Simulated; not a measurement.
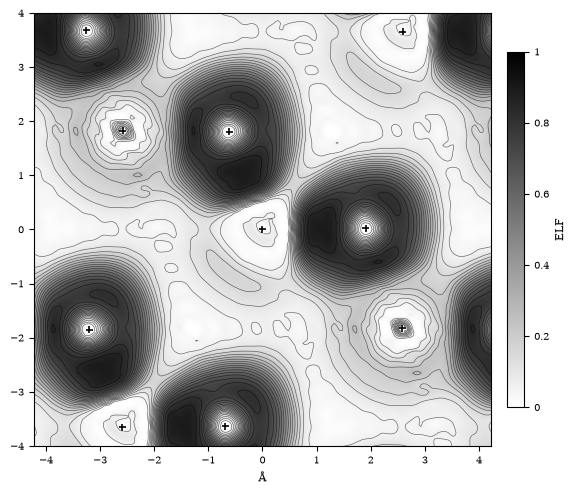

The ELF on a plane through atoms (crosses mark nuclei in the plane).

Computed with an electronic-structure code, DFT PBE, scalar-relativistic, plane waves, PAW.

Candidates:
A. AlGaN$_{2}$, a = 7.75 Å, b = 7.75 Å, c = 7.75 Å, α = 109.37°, β = 109.37°, γ = 109.68°. Space group P-4m2; a cell that goes back to a database of computed crystals (as listed there, or changed since), not necessarily the ambient phase.
B. NaAl$_{8}$Ga$_{8}$N$_{16}$ (cell charge +1, with a compensating background) (cell with a defect), a = 7.75 Å, b = 7.75 Å, c = 7.75 Å, α = 109.37°, β = 109.37°, γ = 109.68°. 

Q: Which candidate gave the map?

A: Candidate A: AlGaN$_{2}$ on the (010) plane of the calculation cell, which holds Al, Ga and N. Al–N (1.91 Å): the ELF peaks at about 0.90 between the atoms, as expected for a polar covalent bond. Ga–N (1.97 Å): the ELF peaks at about 0.85 in the valence shell of N, 0.7 Å from its nucleus, and is about 0.50 at the midpoint.

Wall time of the runs: PBE single point (32 atoms), 12 s on 4 threads of Arm Neoverse N1; PBE relaxation (33 atoms), 24 s on 4 threads of Arm Neoverse V1. Each time covers all that its run computed. The hosts were shared, and the program was a development build.
